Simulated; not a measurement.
# Mo₁₆HS₃₂: single-point calculation (part 1 of 2)

Mo₁₆HS₃₂ (defect cell, 49 atoms in the cell), computed with DFT PBE, scalar-relativistic, plane waves, PAW, spin-polarised.

The structure derives from a Materials Project entry.

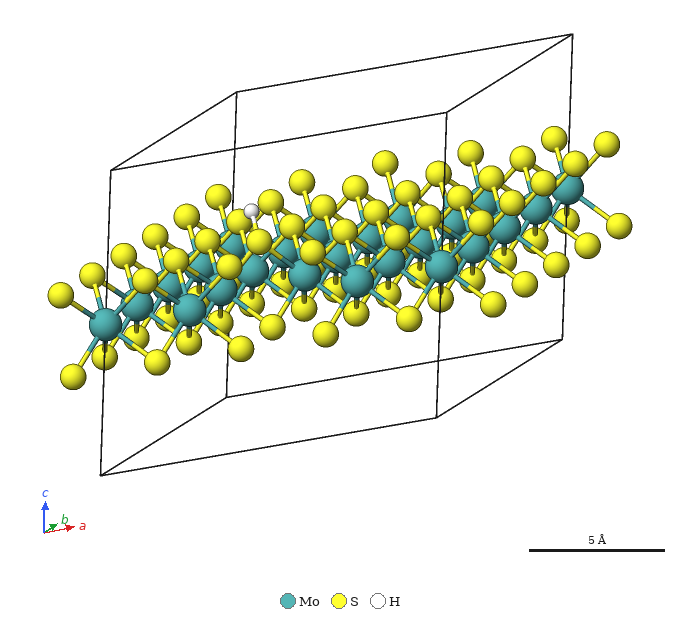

Figure 1. The structure as given in the input (ball-and-stick view of the cell of the calculation, with the vacuum cut short, seen slightly off an axis; bonded neighbours outside the cell are drawn too). An atom can appear more than once, as a periodic image.

**Key numbers**

```tsv
quantity	value
outcome	converged
electrons treated	417
free energy	−108220.1827 eV
Fermi energy	0.928 eV
gap on the k-point mesh	0.46 eV
net moment of the cell	1.00 μB
integrated absolute moment	1.24 μB
largest force (length of the vector)	0.030 eV/Å
hardware	4 threads of Arm Neoverse V1, 24 GiB of memory available, shared host
wall time	3.5 min (CPU time 14 min)
peak memory	3.7 GiB
```

**Notes**

Warnings of the run: no lower state was ruled out.

**Input file**
```yaml
crystal:
  lattice:
    - [6.368252, 11.030136, 0.0]
    - [12.736504, 0.0, 0.0]
    - [1.592063, 2.757534, -17.3346]
  atoms:
    - { symbol: Mo, position: [0.5002475564, 0.4997027129, -3.4843e-06] }
    - { symbol: Mo, position: [0.7505126952, 0.4990564596, -0.0002527095] }
    - { symbol: Mo, position: [0.7499639572, 0.2493725508, 0.0006088858] }
    - { symbol: Mo, position: [0.0002906021, -0.000717796, 0.0001980225] }
    - { symbol: Mo, position: [0.2508956283, -0.0008079159, 0.0001710901] }
    - { symbol: Mo, position: [0.5031257663, -0.0045942748, -0.0033656792], spin: 0.38 }
    - { symbol: Mo, position: [0.7497895695, -0.0008110872, 0.0001718426] }
    - { symbol: Mo, position: [0.2504174277, 0.7493282662, -0.0001572639] }
    - { symbol: Mo, position: [0.5005396551, 0.7488374242, -0.000977387] }
    - { symbol: Mo, position: [0.7510832356, 0.7488273105, -0.00097664] }
    - { symbol: Mo, position: [2.447e-05, 0.4996847904, -6.2692e-06] }
    - { symbol: Mo, position: [0.2499242759, 0.4998759023, 0.0004717693] }
    - { symbol: Mo, position: [0.00031807, 0.2493696352, 0.0006089412] }
    - { symbol: Mo, position: [0.249224846, 0.2504169474, 0.0026833479] }
    - { symbol: Mo, position: [0.4989831154, 0.2503939296, 0.0026873673] }
    - { symbol: Mo, position: [0.0002971047, 0.7493236196, -0.000158243] }
    - { symbol: S, position: [0.6895992964, 0.4152696475, 0.9099830492] }
    - { symbol: S, position: [0.9400973872, 0.4152669075, 0.909983049] }
    - { symbol: S, position: [0.9392390582, 0.1662239781, 0.9105112588] }
    - { symbol: S, position: [0.1893562585, 0.9164434953, 0.9100765064] }
    - { symbol: S, position: [0.4393449056, 0.9149201337, 0.9082397484] }
    - { symbol: S, position: [0.6915859823, 0.9149113126, 0.9082388381] }
    - { symbol: S, position: [0.9391257155, 0.9164414562, 0.9100770176] }
    - { symbol: S, position: [0.4394485565, 0.6653286966, 0.9094507216] }
    - { symbol: S, position: [0.6900704091, 0.6652513359, 0.9091442455] }
    - { symbol: S, position: [0.9404674369, 0.6653176551, 0.9094506847] }
    - { symbol: S, position: [0.1901626109, 0.4147540894, 0.910862293] }
    - { symbol: S, position: [0.4396188443, 0.4147458643, 0.910872181] }
    - { symbol: S, position: [0.189915733, 0.1666427925, 0.9111521974] }
    - { symbol: S, position: [0.4384219157, 0.1667754368, 0.912665289] }
    - { symbol: S, position: [0.6878280683, 0.1666380643, 0.9111515034] }
    - { symbol: S, position: [0.189632925, 0.6657827273, 0.909832922] }
    - { symbol: S, position: [0.8939156243, 0.4165913718, 0.0901878431] }
    - { symbol: S, position: [0.1423681362, 0.4184339793, 0.0908589067], spin: 0.2 }
    - { symbol: S, position: [0.1437106656, 0.1650661298, 0.0910947747] }
    - { symbol: S, position: [0.3960700112, 0.9155198513, 0.0890723081] }
    - { symbol: S, position: [0.6438437844, 0.9155118594, 0.0890733458] }
    - { symbol: S, position: [0.894336028, 0.9157941036, 0.0900692832] }
    - { symbol: S, position: [0.1447962102, 0.9157970317, 0.090070208] }
    - { symbol: S, position: [0.6446266319, 0.6661328263, 0.089151314] }
    - { symbol: S, position: [0.8937471884, 0.6666952589, 0.089791572] }
    - { symbol: S, position: [0.1440221838, 0.6668455568, 0.0901456599] }
    - { symbol: S, position: [0.3937168197, 0.4184433477, 0.0908667699], spin: 0.2 }
    - { symbol: S, position: [0.644355591, 0.4165918967, 0.0901882015] }
    - { symbol: S, position: [0.3864882866, 0.1772245363, 0.0995150553], spin: 0.2 }
    - { symbol: S, position: [0.6456418567, 0.1650610031, 0.091095732] }
    - { symbol: S, position: [0.8944541973, 0.1658512189, 0.0903925167] }
    - { symbol: S, position: [0.3946209466, 0.6667086092, 0.0897926237] }
    - { symbol: H, position: [0.3266414602, 0.2683824883, 0.1567350087], spin: 0.07 }
magnetization:
  spin_polarized: true
basis:
  ecutwfc: 420
  fft_grid_basis: typed
kpoints:
  mp_grid: { grid: [1, 1, 1] }
hamiltonian:
  xc: pbe
  pseudopotentials: { kind: paw }
scf:
  occupations: { method: gaussian, width: 0.05 }
output:
  forces: true
  stress: false
  eigenvalues: true
  bader: true
  write_density: true
  volumetric_format: npy
  populations: true
```

Launched with:
```bash
dft run input.yaml --threads 4 --pin off --max-ram 10240MiB --backend cpu --events-out ev --progress --plain --runs-dir out
```

**What the program printed**
```
Engine: dft, aarch64-unknown-linux-gnu
Pseudopotentials: kind: paw
Pseudopotential: Mo, paw, valence charge 14, recommended cutoff 420 eV (normal), Mo.paw
Pseudopotential: S, paw, valence charge 6, recommended cutoff 420 eV (normal), S.paw
Pseudopotential: H, paw, valence charge 1, recommended cutoff 420 eV (normal), H.paw
Functional definition: PBE
  parameter kappa = 0.804
  parameter beta = 0.06672455060314922
  exchange = pbe_x(kappa = kappa, mu = beta*pi^2/3)
  correlation = pbe_c(beta = beta)
Crystal: 49 atoms, lattice volume = 2435.258 Å³
Basis set: ecut = 420 eV, 47663 PW (Γ), exchange–correlation on 180×180×240 points (8 copies of the dense FFT grid, shifted against one another)
Bands: 259, of which v1, the nominal top of the filled ones, is band 209 counted from 1 (208 counted from 0)
Symmetry: 1 space group operations
Space group: P1 (ITA 1), of the structure as read, at distance tolerance 1.3e-4 Å
Magnetic group: BNS 1.1 (UNI 1), of the structure as read, at distance tolerance 1.3e-4 Å
k-points: 1
Non-local potential: Mo, projectors of the file, l = 0: 3, l = 1: 2, l = 2: 2, l = 3: 1
Non-local potential: S, projectors of the file, l = 0: 2, l = 1: 2, l = 2: 2
Non-local potential: H, projectors of the file, l = 0: 2, l = 1: 1
PAW form: soft (Blöchl's): semilocal exchange-correlation on the pseudo side does not see the compensation charge
PAW one-centre angular grid: Mo, 590 points (default); XC on 64 Gauss nodes
PAW one-centre angular grid: S, 110 points (default); XC on 64 Gauss nodes
PAW one-centre angular grid: H, 110 points (default); XC on 64 Gauss nodes
Initial density: superposition of atomic densities (neutral atoms: chi_scale 0, normalization atom)
Starting moments: Σ|m| = 1.05 μB on 5 of 49 sites
Initial wavefunctions: pseudopotential atomic-orbital guess
Functional: x = pbe(κ = 0.804, μ = 0.2195149727645171), c = pbe(β = 0.06672455060314922)
SCF iter   1: F=—  HF=-108240.423022 eV  |F-HF|=—  |Δ(HF+E_count)|=         —  Δρ=2.60e-2 (↑2.58e-2 ↓2.60e-2)  dr2=9.95e1  dr2_m=5.86e-2  M=0.997 μB ∫|m|=1.076 μB  β_m=0.30  ethr=3.10e-3  ⟨swp⟩=8.0  Hψ=2409  notcnv=0
Mixer restart at iter 1: flushing history
preconditioner: auto → Resta (q_TF=auto, 2.033 Å⁻¹)  ε∞=3.2  [insulator: Δε(μ)=0.210 eV  Ē_g=8.553 eV  σ=0.050 eV  W_gap=1.00  n_scr=342 (ndim 8)  ℏωp=12.8 eV  f_vac=0.605  D(μ)=0.28/eV (n_scr^D=0)  ε∞_Penn≈3.2  vacuum switching on, ρ_ref=5.3e-3 e/Å³]
spin=Collinear: Resta preconditioning applied to the charge; magnetization (m = ρ↑ − ρ↓) channel mixes plain (no charge-response kernel on spin).
SCF iter   2: F=—  HF=-108222.718356 eV  |F-HF|=—  |Δ(HF+E_count)|=    1.77e1  Δρ=1.01e-2 (↑9.86e-3 ↓1.01e-2)  dr2=1.21e1  dr2_m=3.07e-2  M=0.999 μB ∫|m|=1.091 μB  β_m=0.33  ethr=3.10e-3  ⟨swp⟩=3.0  Hψ=1062  notcnv=0  defer=60
SCF iter   3: F=—  HF=-108220.806384 eV  |F-HF|=—  |Δ(HF+E_count)|=    1.91e0  Δρ=6.57e-3 (↑6.48e-3 ↓6.57e-3)  dr2=4.15e0  dr2_m=2.17e-2  M=1.000 μB ∫|m|=1.121 μB  β_m=0.56  ethr=2.90e-3  ⟨swp⟩=2.0  Hψ=637  notcnv=0  defer=60
SCF iter   4: F=—  HF=-108220.244560 eV  |F-HF|=—  |Δ(HF+E_count)|=   5.62e-1  Δρ=2.04e-3 (↑1.99e-3 ↓2.04e-3)  dr2=8.26e-1  dr2_m=1.31e-3  M=1.000 μB ∫|m|=1.187 μB  β_m=0.54  ethr=9.95e-4  ⟨swp⟩=3.0  Hψ=817  notcnv=0  defer=60
SCF iter   5: F=—  HF=-108220.232374 eV  |F-HF|=—  |Δ(HF+E_count)|=   1.22e-2  Δρ=1.39e-3 (↑1.39e-3 ↓1.36e-3)  dr2=5.41e-1  dr2_m=8.77e-4  M=1.000 μB ∫|m|=1.204 μB  β_m=0.50  ethr=1.98e-4  ⟨swp⟩=3.0  Hψ=846  notcnv=0  defer=60
SCF iter   6: F=—  HF=-108220.186491 eV  |F-HF|=—  |Δ(HF+E_count)|=   4.59e-2  Δρ=5.69e-4 (↑5.69e-4 ↓5.04e-4)  dr2=6.37e-2  dr2_m=4.35e-4  M=1.000 μB ∫|m|=1.216 μB  β_m=0.48  ethr=1.30e-4  ⟨swp⟩=2.5  Hψ=843  notcnv=0  defer=60
SCF iter   7: F=—  HF=-108220.182869 eV  |F-HF|=—  |Δ(HF+E_count)|=   3.62e-3  Δρ=1.87e-4 (↑1.87e-4 ↓1.71e-4)  dr2=8.01e-3  dr2_m=6.36e-5  M=1.000 μB ∫|m|=1.226 μB  β_m=0.54  ethr=1.53e-5  ⟨swp⟩=2.0  Hψ=828  notcnv=0  defer=60
SCF iter   8: F=—  HF=-108220.182716 eV  |F-HF|=—  |Δ(HF+E_count)|=   1.53e-4  Δρ=1.09e-4 (↑1.05e-4 ↓1.09e-4)  dr2=4.52e-3  dr2_m=8.18e-6  M=1.000 μB ∫|m|=1.231 μB  β_m=0.52  ethr=1.92e-6  ⟨swp⟩=2.5  Hψ=777  notcnv=0  defer=60
SCF iter   9: F=—  HF=-108220.182656 eV  |F-HF|=—  |Δ(HF+E_count)|=   6.01e-5  Δρ=4.68e-5 (↑4.68e-5 ↓4.40e-5)  dr2=4.21e-4  dr2_m=1.79e-6  M=1.000 μB ∫|m|=1.234 μB  β_m=0.54  ethr=1.08e-6  ⟨swp⟩=2.0  Hψ=691  notcnv=0  defer=60
SCF iter  10: F=—  HF=-108220.182701 eV  |F-HF|=—  |Δ(HF+E_count)|=   4.60e-5  Δρ=3.68e-5 (↑3.60e-5 ↓3.68e-5)  dr2=3.58e-4  dr2_m=2.68e-7  M=1.000 μB ∫|m|=1.236 μB  β_m=0.45  ethr=1.01e-7  ⟨swp⟩=2.0  Hψ=743  notcnv=0  defer=60
SCF iter  11: F=—  HF=-108220.182668 eV  |F-HF|=—  |Δ(HF+E_count)|=   3.38e-5  Δρ=1.33e-5 (↑1.33e-5 ↓1.24e-5)  dr2=2.11e-5  dr2_m=1.25e-7  M=1.000 μB ∫|m|=1.236 μB  β_m=0.50  ethr=8.60e-8  ⟨swp⟩=2.0  Hψ=651  notcnv=0  defer=60
SCF iter  12: F=—  HF=-108220.182667 eV  |F-HF|=—  |Δ(HF+E_count)|=   2.08e-7  Δρ=6.49e-6 (↑6.49e-6 ↓6.32e-6)  dr2=3.40e-6  dr2_m=4.51e-8  M=1.000 μB ∫|m|=1.237 μB  β_m=0.65  ethr=5.05e-9  ⟨swp⟩=2.0  Hψ=774  notcnv=0  defer=60
SCF iter  13: F=—  HF=-108220.182670 eV  |F-HF|=—  |Δ(HF+E_count)|=   2.35e-6  Δρ=4.15e-6 (↑4.15e-6 ↓4.05e-6)  dr2=4.27e-6  dr2_m=8.21e-9  M=1.000 μB ∫|m|=1.237 μB  β_m=0.65  ethr=8.15e-10  ⟨swp⟩=2.0  Hψ=807  notcnv=0  defer=60
SCF iter  14: F=—  HF=-108220.182670 eV  |F-HF|=—  |Δ(HF+E_count)|=   9.71e-8  Δρ=2.57e-6 (↑2.57e-6 ↓2.55e-6)  dr2=1.94e-6  dr2_m=3.39e-9  M=1.000 μB ∫|m|=1.237 μB  β_m=0.51  ethr=8.15e-10  ⟨swp⟩=2.0  Hψ=711  notcnv=0  defer=60
SCF iter  15: F=—  HF=-108220.182670 eV  |F-HF|=—  |Δ(HF+E_count)|=   1.27e-7  Δρ=8.60e-7 (↑7.73e-7 ↓8.60e-7)  dr2=1.42e-7  dr2_m=1.87e-9  M=1.000 μB ∫|m|=1.237 μB  β_m=0.53  ethr=4.66e-10  ⟨swp⟩=2.0  Hψ=586  notcnv=0  defer=60
SCF iter  16: F=—  HF=-108220.182670 eV  |F-HF|=—  |Δ(HF+E_count)|=   8.82e-9  Δρ=5.03e-7 (↑5.03e-7 ↓4.19e-7)  dr2=4.98e-8  dr2_m=9.58e-10  M=1.000 μB ∫|m|=1.237 μB  β_m=0.49  ethr=2.40e-11  ⟨swp⟩=13.5  Hψ=2592  notcnv=0
SCF iter  17: F=—  HF=-108220.182670 eV  |F-HF|=—  |Δ(HF+E_count)|=   2.59e-9  Δρ=2.53e-7 (↑2.52e-7 ↓2.53e-7)  dr2=1.05e-8  dr2_m=4.35e-10  M=1.000 μB ∫|m|=1.237 μB  β_m=0.47  ethr=1.19e-11  ⟨swp⟩=3.0  Hψ=999  notcnv=0
SCF iter  18: F=-108220.182670 eV  HF=-108220.182670 eV  |F-HF|=3.06e-9  |Δ(HF+E_count)|=   1.92e-9  Δρ=1.76e-7 (↑1.76e-7 ↓1.53e-7)  dr2=4.59e-9  dr2_m=2.02e-10  M=1.000 μB ∫|m|=1.237 μB  ethr=2.53e-12  ⟨swp⟩=2.5  Hψ=919  notcnv=0
SCF 1 converged in 18 iterations: F = -108220.182670 eV  dr2 = 4.59e-9
  greatest PAW one-centre occupation: 0.998 electrons in one spin orbital (limit 2), on the Mo atom at site 5 (counted from 0), in its partial waves of l = 0
```

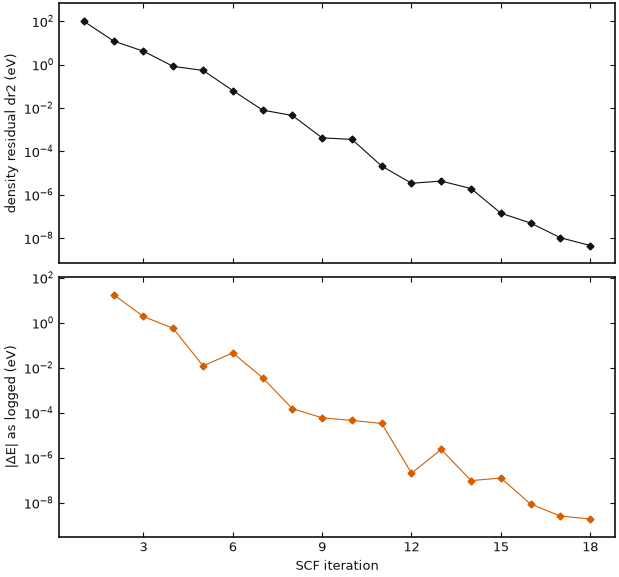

Figure 2. Convergence of the self-consistent field: density residual dr2 and size of the energy change against the SCF iteration. The residual falls almost steadily, with no more than small rises.

```
SCF converged after 18 iterations
Magnetization: 1.0000 μB (209.0000 up, 208.0000 down)
Absolute magnetization: 1.2404 μB (∫|ρ↑−ρ↓|, with the PAW one-centre terms)
Spin contamination: 0.0071 ħ² per cell (⟨S²⟩ above its minimum at these occupations)
Per-site moments (μB) at R_I (Å): [(0.012771446893758073, 0.9931515253774535), (-0.0012750992010270694, 0.9932616059817133), (0.0010014887876109006, 0.9940694434381167), (0.008173396956804194, 0.9940960529211067), (-0.00946881196477541, 0.9920803659262067), (0.38353581327861686, 0.98410924018267), (-0.009476197858071106, 0.9920738981780035), (0.0016074896233653705, 0.9944476516424621), (0.006177773494464489, 0.9936370475403637), (0.00618508784923257, 0.993631997121177), (0.012731349201758344, 0.9930845677443592), (0.001496411513182167, 0.9941336091020255), (0.001007443441786175, 0.9940623448100815), (0.021661383015187254, 0.990937893927084), (0.02168670802262394, 0.9910690392479756), (0.001610454381906142, 0.9944465592591795), (0.0006218014903041207, 0.9948299066695564), (0.0006177691225994102, 0.994830769673419), (0.0016782779258471905, 0.9940960529211067), (-0.0005493294057463888, 0.9946972829956435), (0.005026165478446228, 0.98624683615743), (0.005033895548138357, 0.9862371060811317), (-0.0005488546129417305, 0.9946970032116308), (-6.6141285645256625e-6, 0.99352651998251), (4.100113862428412e-5, 0.9953897115923129), (-7.4801644754229455e-6, 0.9935374830972679), (0.0009403343443897623, 0.9947405976309476), (0.0009365309064842027, 0.9947483284578656), (0.008138504546429094, 0.9928012147512383), (-0.0019425451237452377, 0.98410924018267), (0.00815048434268694, 0.9928024275723856), (0.0004400810459833961, 0.9949240198325304), (7.476217130608021e-6, 0.9943721619593242), (-0.0003918661712022434, 0.990937893927084), (0.01156724367528436, 0.9946054320114147), (0.007589966533900872, 0.9920803659262067), (0.007594903208488443, 0.9920738981780035), (3.0762624013318104e-5, 0.9949619416207136), (3.259229198532765e-5, 0.9949557425701626), (-0.0005970688670433841, 0.9932616059817133), (0.004354900322875494, 0.993631997121177), (0.00028444258103747, 0.9941336091020255), (-0.0003913863463712403, 0.9910690392479756), (5.75597397581842e-6, 0.9943681986931917), (0.017485690250882768, 0.5826093961450012), (0.011568660722813482, 0.9946031558623422), (-0.000477641339692338, 0.9945235215278097), (0.004356039742398632, 0.9936370475403637), (0.07051969861420566, 0.5826093961450012)]
Free energy (F): -108220.182670 eV
Harris-Foulkes:  -108220.182670 eV  (|F-HF|=3.06e-9)
Internal energy: -108220.182670 eV  (E = F + TS)
E sigma→0 (E₀):  -108220.182670 eV
Fermi energy:    0.928339 eV
--- Per-component energies (eV) ---
  E_band       = -6828.920435
  E_kinetic    = 10493.697448
  E_local      = -208683.032123  (includes V_loc(G=0)·N_el)
  E_nonlocal   = 3187.804466
  E_hartree    = 98554.023551
  E_xc         = -6057.973132
  E_vxc        = -6481.764466  (∫ρ·V_xc dr)
  E_paw        = -70424.563332  (= ΣΔE_a)
  E_vpaw       = -2453.661395  (= ΣTr[D̂ρ^β])
  E_aug_tail   = -0.000486  (compensation charges beyond the density's cutoff)
  E_ewald      = 64709.860938
  E_smearing   = -0.000000  (= −TS)
  E_closure    = -0.000000  (closes the sum)
  Σ components = -108220.182670   (vs F -108220.182670, Δ=0.00e0)
```
